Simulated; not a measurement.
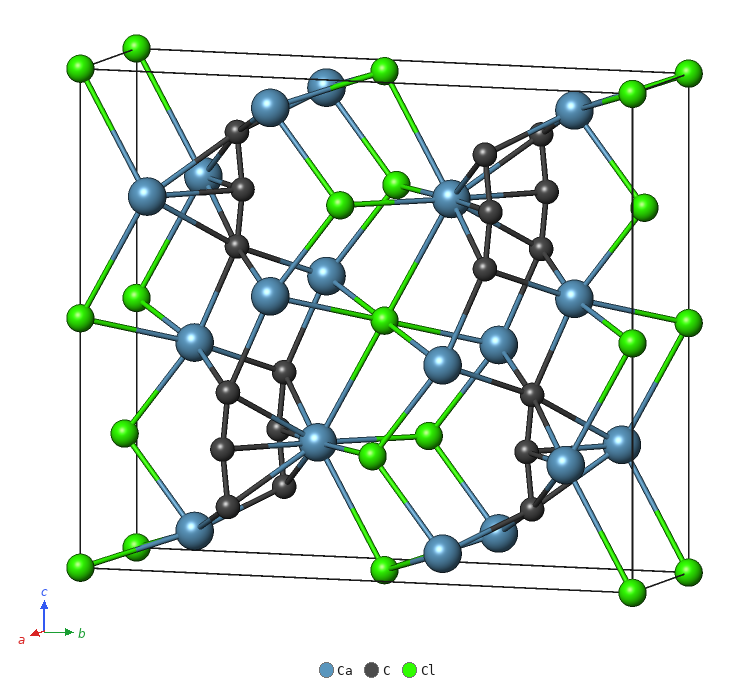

The figure gives a ball-and-stick picture of the atoms, viewed slightly off an axis. Atoms at the boundary of the conventional unit cell (the box) are drawn once for each face, edge or corner they touch.

Edges and angles: a = 3.841 Å, b = 13.420 Å, c = 11.523 Å, α = 90.00°, β = 90.00°, γ = 90.00°.

Pairs joined by sticks: C–C up to 1.76 Å, C–Ca up to 3.13 Å, Ca–Cl up to 3.58 Å (cut-off distances).

The composition is Ca3C3Cl2.

Which Bravais lattice does it have?

Base-centred orthorhombic.

How do the bonded atoms link up through the crystal?

With all bonds counted the structure is a three-dimensional framework. Leaving out the bonds to Ca, what remains is separate C3 groups.

Starting structure: a structure listed in the Materials Project. Earlier steps of the study may have refined or changed the cell and positions. It was run through an electronic-structure code as a DFT input.

Cost: the run behind this (16 atoms in its input) needed 58 s on one thread of Intel Xeon 6975P-C (Granite Rapids). The host was shared with other jobs. The program was a development build.
